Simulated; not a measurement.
## What a change does: band-structure calculation on CaTiO3

System: CaTiO3 (Pm-3m, 5 atoms in the cell).
Method of the first run: DFT PBE, scalar-relativistic, plane waves, PAW, no spin polarisation.

The structure derives from an entry of the Crystallography Open Database. Text and figures count atoms from 1; the logs count them from 0 in places.

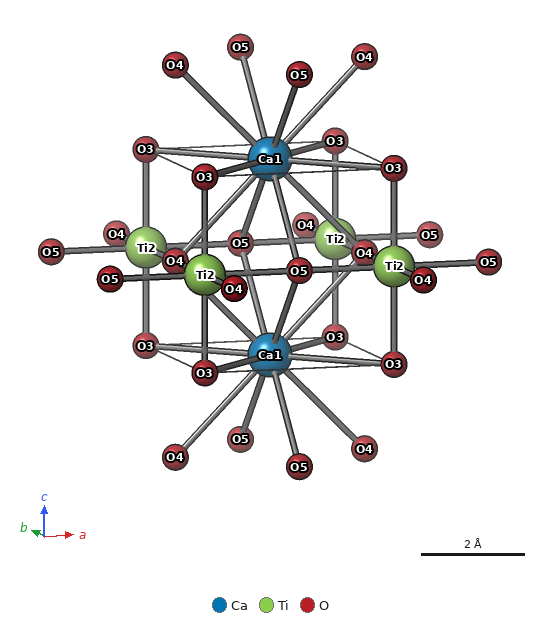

The input geometry (ball-and-stick view of the cell of the calculation, seen slightly off an axis; bonded neighbours outside the cell are drawn too; atoms are numbered from 1 in the order of the input).

## Input, the first run
```yaml
crystal:
  lattice:
    - [2.7451084842, -2.7449983963, 0.0]
    - [2.7451084842, 2.7449983963, 0.0]
    - [0.0, 0.0, 3.8821062416]
  atoms:
    - { symbol: Ca, position: [0.5, 0.5, 0.0] }
    - { symbol: Ti, position: [0.0, 0.0, 0.5] }
    - { symbol: O, position: [0.0, 0.0, 0.0] }
    - { symbol: O, position: [0.0, 0.5, 0.5] }
    - { symbol: O, position: [0.5, 0.0, 0.5] }
basis:
  ecutwfc: 420
kpoints:
  mp_grid: { grid: [8, 8, 8] }
  band_path:
    path:
      - [[0.0, 0.0, 0.0], [0.0, 0.49999938, 0.0], [0.49999938, 0.50001943, 0.0], [0.0, 0.0, 0.0], [0.49999938, 0.50001943, 0.50000124], [0.0, 0.49999938, 0.0]]
      - [[0.49999938, 0.50001943, 0.50000124], [0.49999938, 0.50001943, 0.0]]
    npoints: 14
hamiltonian:
  xc: pbe
scf:
  occupations: { method: gaussian, width: 0.02 }
output:
  forces: true
  stress: true
  eigenvalues: true
  populations: true
  dos: { projected: true, de: 0.02, nscf_kmesh: { grid: [12, 12, 12] } }
  bader: true
```

Hardware: 1 thread of an x86-64 CPU, shared host.

## Output, shortened to warnings, some set-up lines, iterations and results (the first run)
```
Warning: 40 symmetry operations that the atoms keep within the bar at which the run's group was sought (crystal.symmetry.tolerance 1.0e-5, or twice it) were not taken beside the 8 unitary ones that the detection took (of a slab, those that keep its plane). If the more symmetric cell is meant, write the vectors of crystal.lattice to more decimals, or, with the positions in fractional coordinates, …
Basis set: ecut = 420 eV, 1189 PW (Γ), exchange–correlation on 54×54×54 points (8 copies of the dense FFT grid, shifted against one another)
Symmetry: 8 space group operations
k-points: 105 of 512
Initial density: superposition of atomic densities (neutral atoms: chi_scale 0, normalization atom), corrected by the library's trained network
[...]
SCF iter   1: F=—  HF=-6026.823742 eV  |F-HF|=—  |Δ(HF+E_count)|=         —  Δρ=2.19e-3  dr2=1.75e-3  ethr=1.77e-3  ⟨swp⟩=7.2  Hψ=13710  notcnv=0
SCF iter   2: F=—  HF=-6026.823729 eV  |F-HF|=—  |Δ(HF+E_count)|=   1.35e-5  Δρ=9.51e-4  dr2=2.62e-4  ethr=4.38e-6  ⟨swp⟩=2.0  Hψ=4167  notcnv=0  defer=24
SCF iter   3: F=—  HF=-6026.823864 eV  |F-HF|=—  |Δ(HF+E_count)|=   1.36e-4  Δρ=1.62e-4  dr2=1.33e-5  ethr=6.54e-7  ⟨swp⟩=2.2  Hψ=3351  notcnv=0  defer=24
SCF iter   4: F=—  HF=-6026.824076 eV  |F-HF|=—  |Δ(HF+E_count)|=   2.12e-4  Δρ=3.96e-5  dr2=6.06e-7  ethr=3.32e-8  ⟨swp⟩=2.0  Hψ=4499  notcnv=0  defer=24
SCF iter   5: F=—  HF=-6026.824077 eV  |F-HF|=—  |Δ(HF+E_count)|=   5.60e-7  Δρ=1.61e-5  dr2=1.08e-7  ethr=1.52e-9  ⟨swp⟩=2.0  Hψ=4095  notcnv=0  defer=24
SCF iter   6: F=-6026.824077 eV  HF=-6026.824077 eV  |F-HF|=7.80e-9  |Δ(HF+E_count)|=   2.41e-8  Δρ=4.33e-6  dr2=7.37e-9  ethr=2.50e-10  ⟨swp⟩=7.3  Hψ=9938  notcnv=0
SCF 1 converged in 6 iterations: F = -6026.824077 eV  dr2 = 7.37e-9
NSCF: frozen V_eff on 86 k-points
NSCF: frozen V_eff on 301 k-points
SCF converged after 6 iterations
Free energy (F): -6026.824077 eV
Harris-Foulkes:  -6026.824077 eV  (|F-HF|=7.80e-9)
Internal energy: -6026.824077 eV  (E = F + TS)
E sigma→0 (E₀):  -6026.824077 eV
Fermi energy:    10.078124 eV
--- Per-component energies (eV) ---
  E_band       = -289.074221
  E_kinetic    = 1078.011938
  E_local      = -2479.471702  (includes V_loc(G=0)·N_el)
  E_nonlocal   = 208.882871
  E_hartree    = 910.743289
  E_xc         = -459.497573
  E_vxc        = -580.161748  (∫ρ·V_xc dr)
  E_paw        = -2377.140288  (= ΣΔE_a)
  E_vpaw       = -337.831468  (= ΣTr[D̂ρ^β])
  E_aug_tail   = 0.007577  (compensation charges beyond the density's cutoff)
  E_ewald      = -2908.360189
  E_smearing   = -0.000000  (= −TS)
  E_closure    = -0.000000  (closes the sum)
  Σ components = -6026.824077   (vs F -6026.824077, Δ=0.00e0)
--- Forces (eV/Å), atoms counted from 1 ---
  atom   1  Ca    -0.00000000    -0.00000000     0.00000000
  atom   2  Ti     0.00000000    -0.00000000     0.00000000
  atom   3  O     -0.00000000    -0.00000000     0.00000000
  atom   4  O     -0.00000000    -0.00000000     0.00000000
  atom   5  O      0.00000000     0.00000000     0.00000000
  max |Σ_I F_I| component: 2.30e-29 eV/Å
--- Stress (GPa, compression-positive) ---
        0.010958       0.000000       0.000000
        0.000000       0.018661      -0.000000
        0.000000      -0.000000       0.013922
  P = ⅓ Tr σ = 0.0145 GPa (0.145 kbar)
--- Löwdin populations: 5 sites ---
  site symbol       q [e]
     0     Ca      8.2896
     1     Ti     10.8019
     2      O      6.8613
     3      O      6.8613
     4      O      6.8613
  spilling = 0.008113 (of n_electrons = 40.000000)
--- Bader charges: 5 sites ---
  site symbol  charge [e]  shift [e]
     0     Ca      1.6098     0.0001
     1     Ti      2.2531     0.0044
     2      O     -1.2876     0.0015
     3      O     -1.2877     0.0015
     4      O     -1.2877     0.0015
  estimated error of the sums over rays = 3.9e-4 e
```

The input of the second run differs as follows (lines with − go, lines with + come):
```diff
-    - { symbol: Ti, position: [0.0, 0.0, 0.5] }
+    - { symbol: Ti, position: [0.0, 0.0, 0.5], spin: 1.0 }
+  hubbard: { sites: [{ species: Ti, l: d, u_eff: 4.0 }] }
+magnetization:
+  spin_polarized: true
```

Predict how the results change.

The total energies belong to different models, so their difference says nothing on which is more stable or more accurate. The gap on the mesh goes from 1.89 to 2.38 eV. The pressure goes from 0.01 to 1.58 GPa. With spin allowed, the absolute moment of the cell comes to 0.00 μB. The SCF takes 14 iterations against 6. The two runs start from different initial densities, which also moves the count.

## Output, shortened to warnings, some set-up lines, iterations and results (the second run)
```
Warning: 40 symmetry operations that the atoms keep within the bar at which the run's group was sought (crystal.symmetry.tolerance 1.0e-5, or twice it) were not taken beside the 8 unitary ones that the detection took (of a slab, those that keep its plane). If the more symmetric cell is meant, write the vectors of crystal.lattice to more decimals, or, with the positions in fractional coordinates, …
WARN: the starting moments were not kept: the SCF closed with an absolute magnetisation of 2.1e-6 μB, where they sum to 1 μB in size (1 site). That is at most 0.1 of that sum. Measured as dr2_m measures the in/out step, that magnetisation stands 1.1e-12 eV from none, at or under the dr2_threshold of 1.0e-7 eV: it is no larger than a step whose dr2_m would equal this threshold. The system may hold …
Basis set: ecut = 420 eV, 1189 PW (Γ), exchange–correlation on 54×54×54 points (8 copies of the dense FFT grid, shifted against one another)
Symmetry: 8 space group operations
k-points: 105 of 512
Initial density: superposition of atomic densities (chi_scale 0.1, normalization cell, long waves kept (reshape's long-wave potential 0.00 eV rms))
[...]
SCF iter   1: F=—  HF=-6023.546461 eV  |F-HF|=—  |Δ(HF+E_count)|=         —  Δρ=5.33e-2 (↑5.33e-2 ↓3.54e-2)  dr2=2.67e0  dr2_m=5.29e-1  M=0.000 μB ∫|m|=0.359 μB  β_m=0.30  …
SCF iter   2: F=—  HF=-6023.266725 eV  |F-HF|=—  |Δ(HF+E_count)|=   2.80e-1  Δρ=3.39e-2 (↑3.39e-2 ↓2.68e-2)  dr2=9.58e-1  dr2_m=2.66e-1  M=0.000 μB ∫|m|=0.337 μB  β_m=0.30  …
SCF iter   3: F=—  HF=-6023.189216 eV  |F-HF|=—  |Δ(HF+E_count)|=   7.75e-2  Δρ=2.08e-2 (↑1.66e-2 ↓2.08e-2)  dr2=1.51e-1  dr2_m=1.36e-1  M=0.000 μB ∫|m|=0.313 μB  β_m=0.30  …
SCF iter   4: F=—  HF=-6023.250835 eV  |F-HF|=—  |Δ(HF+E_count)|=   6.16e-2  Δρ=1.30e-2 (↑1.29e-2 ↓1.30e-2)  dr2=2.74e-2  dr2_m=8.06e-2  M=0.000 μB ∫|m|=0.249 μB  β_m=0.30  …
SCF iter   5: F=—  HF=-6023.289766 eV  |F-HF|=—  |Δ(HF+E_count)|=   3.89e-2  Δρ=1.12e-2 (↑7.90e-3 ↓1.12e-2)  dr2=1.77e-2  dr2_m=4.55e-2  M=0.000 μB ∫|m|=0.212 μB  β_m=0.30  …
[... 5 lines ...]
SCF iter  11: F=—  HF=-6023.336143 eV  |F-HF|=—  |Δ(HF+E_count)|=   7.42e-5  Δρ=1.78e-4 (↑1.78e-4 ↓1.18e-4)  dr2=2.69e-6  dr2_m=1.16e-5  M=0.000 μB ∫|m|=0.004 μB  β_m=0.90  …
SCF iter  12: F=—  HF=-6023.336152 eV  |F-HF|=—  |Δ(HF+E_count)|=   8.33e-6  Δρ=2.06e-5 (↑2.06e-5 ↓1.79e-5)  dr2=3.48e-9  dr2_m=1.98e-7  M=0.000 μB ∫|m|=0.001 μB  β_m=0.95  …
SCF iter  13: F=-6023.336152 eV  HF=-6023.336152 eV  |F-HF|=6.61e-10  |Δ(HF+E_count)|=   1.42e-7  Δρ=1.91e-6 (↑1.25e-6 ↓1.91e-6)  dr2=1.41e-9  dr2_m=1.04e-9  M=0.000 μB …
SCF iter  14: F=-6023.336152 eV  HF=-6023.336152 eV  |F-HF|=6.81e-10  |Δ(HF+E_count)|=  7.85e-10  Δρ=6.44e-7 (↑6.31e-7 ↓6.44e-7)  dr2=7.70e-10  dr2_m=7.06e-12  M=0.000 μB …
SCF 1 converged in 14 iterations: F = -6023.336152 eV  dr2 = 7.70e-10
WARN: the starting moments were not kept: the SCF closed with an absolute magnetisation of 2.1e-6 μB, where they sum to 1 μB in size (1 site). That is at most 0.1 of that sum. Measured as dr2_m measures the in/out step, that magnetisation stands 1.1e-12 eV from none, at or under the dr2_threshold …
NSCF: frozen V_eff on 86 k-points
NSCF: frozen V_eff on 301 k-points
SCF converged after 14 iterations
Magnetization: 0.0000 μB (20.0000 up, 20.0000 down)
Absolute magnetization: 0.0000 μB (∫|ρ↑−ρ↓|, with the PAW one-centre terms)
Spin contamination: 0.0000 ħ² per cell (⟨S²⟩ above its minimum at these occupations)
Per-site moments (μB) at R_I (Å): [(5.660664477935275e-8, 1.13231183847375), (-2.820701118785317e-7, 0.8006814348680684), (-4.99074222343558e-9, 0.80068441233), (-7.889034850985634e-9, 0.8006814348680684), (-7.889034666178717e-9, 0.8006814348680684)]
Free energy (F): -6023.336152 eV
Harris-Foulkes:  -6023.336152 eV  (|F-HF|=6.81e-10)
Internal energy: -6023.336152 eV  (E = F + TS)
E sigma→0 (E₀):  -6023.336152 eV
Fermi energy:    10.497156 eV
--- Per-component energies (eV) ---
  E_band       = -291.146969
  E_kinetic    = 1078.137916
  E_local      = -2473.574069  (includes V_loc(G=0)·N_el)
  E_nonlocal   = 207.507893
  E_hartree    = 905.865511
[...]
```

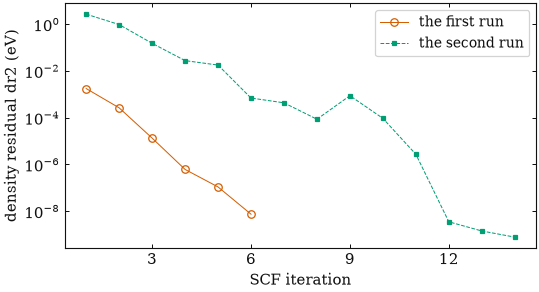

Convergence of the two runs: density residual dr2 against the SCF iteration. The first run takes 6 iterations in all, and the second run takes 14.

## The two runs side by side

| quantity | the first run | the second run |
| --- | --- | --- |
| outcome | converged | converged |
| free energy per atom (eV) | −1205.3648 | −1204.6672 |
| gap on the mesh (eV) | 1.89 | 2.38 |
| pressure (GPa) | 0.01 | 1.58 |
| largest force (eV/Å) | 0.000 | 0.000 |
| SCF iterations | 6 | 14 |
| irreducible k-points | 105 | 105 |
| plane waves at Γ | 1189 | 1189 |
| net moment of the cell (μB) | – | 0.00 |
| absolute moment of the cell (μB) | – | 0.00 |
| wall time (shared host) | 36 s | 62 s |

For the first run: Warnings: near-symmetries of the structure were not used. For the second run: The electronic state found may not be the lowest one. Warnings: near-symmetries of the structure were not used; starting moments were lost or changed.
